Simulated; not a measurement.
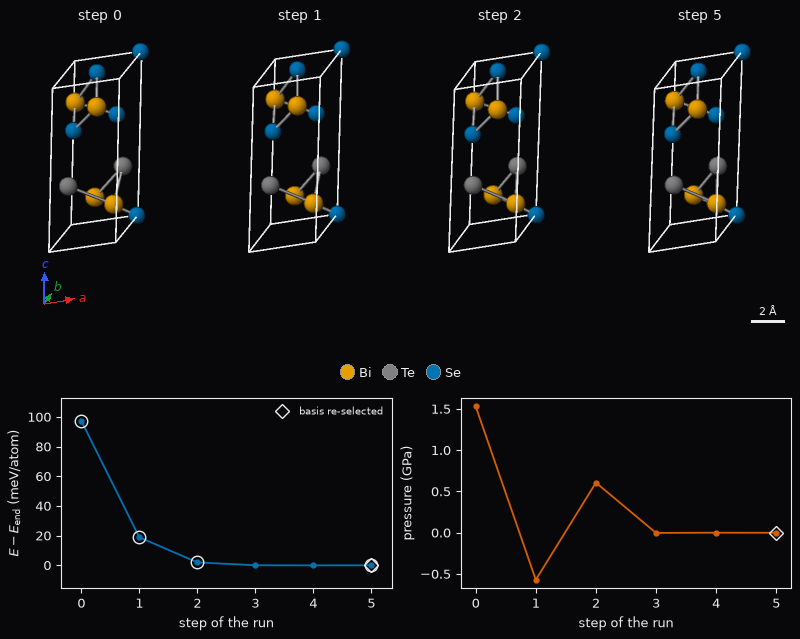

Frames of a relaxation of solid Bi2TeSe2 (built on the database structure type), marked on the history of the run. A ball-and-stick model of the cell of the calculation, reduced to other axes, seen slightly off an axis. Lengths and directions refer to the drawn axes.

Case: shaken.

All numbers below come from an electronic-structure code, DFT, PBEsol, plane waves, PAW.

Input file:
```yaml
crystal:
  lattice:
    - [4.1096661688, 2.7194637435, 19.6134857231]
    - [-2.1261758018, 1.3311218285, 9.8258509369]
    - [-0.0604483829, -2.328906547, 9.7708497487]
  atoms:
    - { symbol: Bi, position: [0.272818432, 0.5960168686, 0.6631453256] }
    - { symbol: Bi, position: [0.1922672617, 0.4141081909, 0.3825011587] }
    - { symbol: Te, position: [0.0754186145, 0.168997854, 0.3053057501] }
    - { symbol: Se, position: [-0.014248121, 0.0026395177, 0.0249141307] }
    - { symbol: Se, position: [0.4212265139, 0.7709886975, 0.7268239293] }
    - { symbol: Bi, position: [0.7939524049, 0.6196112599, 0.6148699532] }
    - { symbol: Bi, position: [0.6940540895, 0.4248734605, 0.395997685] }
    - { symbol: Te, position: [0.5973820379, 0.2909750347, 0.1418341417] }
    - { symbol: Se, position: [0.4945894179, 0.0067521819, 0.0198040939] }
    - { symbol: Se, position: [0.8835387745, 0.8005611515, 0.7800762812] }
kpoints:
  mp_grid: { grid: [4, 6, 6] }
hamiltonian:
  xc: pbesol
scf:
  occupations: { method: fermi_dirac, width: 0.05 }
relax:
  f_tol: 0.01
  cell: {}
  max_steps: 120
output:
  write_density: true
  write_potential: true
  elf: true
  volumetric_format: npy
```

Launched with:
```bash
dft run input.yaml --threads 2 --pin off --max-ram 2211MiB --backend cpu --events-out ev --progress --plain --runs-dir out
```

What happens along the run?

Answer. Over 4 accepted moves (5 points after the start) the energy falls by 97.4 meV per atom. Largest force component: 2.1 eV/Å at the start, 0.0052 eV/Å at the end. The pressure goes from 1.53 to 0.00 GPa. The SCF was repeated once at an unchanged geometry on a basis and grid sized afresh for the cell, which shifted the energy by less than 0.05 meV per atom at most. The atom that moves furthest relative to the cell is Te3 (0.33 Å along [3 1 0]). By element the largest moves are Te 0.33 Å, Se 0.32 Å, Bi 0.21 Å. The drawn cell changes as follows: a 4.203 → 4.209 Å (+0.1 %), b 7.312 → 7.294 Å (−0.2 %), c 10.045 → 10.014 Å (−0.3 %), β 79.3° → 77.9°, γ 88.9° → 90.0°; the volume changes by −1.0 %. Near-neighbour distances that change, for instance: Te3–Se5 4.015 → 3.594 Å, Se5–Bi7 2.505 → 2.876 Å, Bi1–Se9 3.380 → 3.084 Å, Bi6–Te8 3.247 → 3.020 Å. Among the angles between lasting bonds that change: Se4–Bi1–Te8 168.4° → 178.4°, Te3–Bi1–Te8 96.9° → 88.3°, Te3–Bi6–Te8 80.3° → 88.4°. The space group (tolerance 0.01 Å) goes from P1 (No. 1) to R3m (No. 160). The run took 14 min on 2 threads of Arm Neoverse V2, on a shared host, peak memory 1.7 GiB. From step 0 to 1: Se5 moves most (0.20 Å), volume +0.9 %, energy −78.5 meV per atom. From step 1 to 2: Te8 moves most (0.20 Å), volume −2.8 %, energy −16.9 meV per atom. From step 2 to 5: Te3 moves most (0.05 Å), volume +1.1 %, energy −2.0 meV per atom.

| step | E − E(0), meV/atom | largest force component, eV/Å | pressure, GPa | volume, Å³/atom | note |
| --- | --- | --- | --- | --- | --- |
| 0 | 0.00 | 2.0652 | 1.53 | 30.107 |  |
| 1 | -78.49 | 0.5931 | -0.57 | 30.371 |  |
| 2 | -95.41 | 0.2782 | 0.61 | 29.509 |  |
| 3 | -97.36 | 0.0433 | 0.00 | 29.808 |  |
| 4 | -97.41 | 0.0052 | 0.00 | 29.821 |  |
| 5 | -97.37 | 0.0052 | 0.00 | 29.821 | same geometry, new basis |
